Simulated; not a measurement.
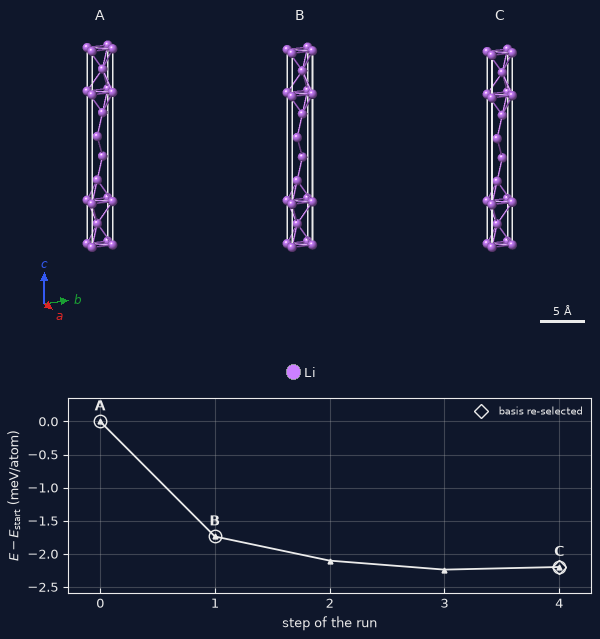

Frames of a relaxation of a crystal of Li (set up in R-3m), marked on the history of the run. A ball-and-stick model of the conventional cell (3 times the calculation's cell), seen slightly off an axis. Lengths and directions refer to the drawn axes.

Phase: 9R.

Computed with DFT, BLYP, plane waves (420 eV) with PAW, scalar-relativistic.

Input
```yaml
crystal:
  lattice:
    - [1.5504989657, 0.8951809952, 7.5883]
    - [-1.5504989657, 0.8951809952, 7.5883]
    - [0.0, -1.7903619905, 7.5883]
  atoms:
    - { symbol: Li, position: [1.0, 0.0, 0.0] }
    - { symbol: Li, position: [0.222, 0.222, 0.222] }
    - { symbol: Li, position: [0.778, 0.778, 0.778] }
hamiltonian:
  xc: blyp
  pseudopotentials:
    kind: paw
    paw:
      Li: "pseudopotentials/Li.paw"
basis:
  ecutwfc: 420
  fft_grid_basis: typed
kpoints:
  mp_grid: { grid: [12, 12, 12], shift: [0, 0, 0] }
magnetization:
  spin_polarized: false
scf:
  occupations: { method: fermi_dirac, width: 0.1 }
relax:
  max_steps: 60
  f_tol: 0.01
  cell: {}
```

**What happens along the run?**

After 3 accepted moves (4 points after the start) the energy has fallen by 2.2 meV per atom. The largest force component goes from 0.0076 to 0.0018 eV/Å. The pressure goes from −0.64 to 0.00 GPa. The SCF was repeated once at an unchanged geometry on a basis and grid sized afresh for the cell, which shifted the energy by less than 0.05 meV per atom at most. The largest moves relative to the cell, 0.004 Å, are those of Li2 and Li3. Li2 goes along +c. The drawn cell changes as follows: a = b 3.101 → 3.054 Å (−1.5 %), c 22.765 → 22.300 Å (−2.0 %); the volume changes by −5.0 %. Among the contacts that change: Li1–Li2 3.103 → 3.042 Å, Li2–Li3 3.091 → 3.040 Å, Li1–Li1 3.101 → 3.054 Å. The space group stays R-3m (No. 166). Energy changes below include the shifts from bases selected anew. From step 0 to 1: volume −2.7 %, energy −1.7 meV per atom. From step 1 to 4: volume −2.3 %, energy −0.5 meV per atom.

Timing: the BLYP relaxation behind this (3 atoms in its input) took 12 s on 2 threads of Arm Neoverse V2. The host was shared, and the program was a development build.
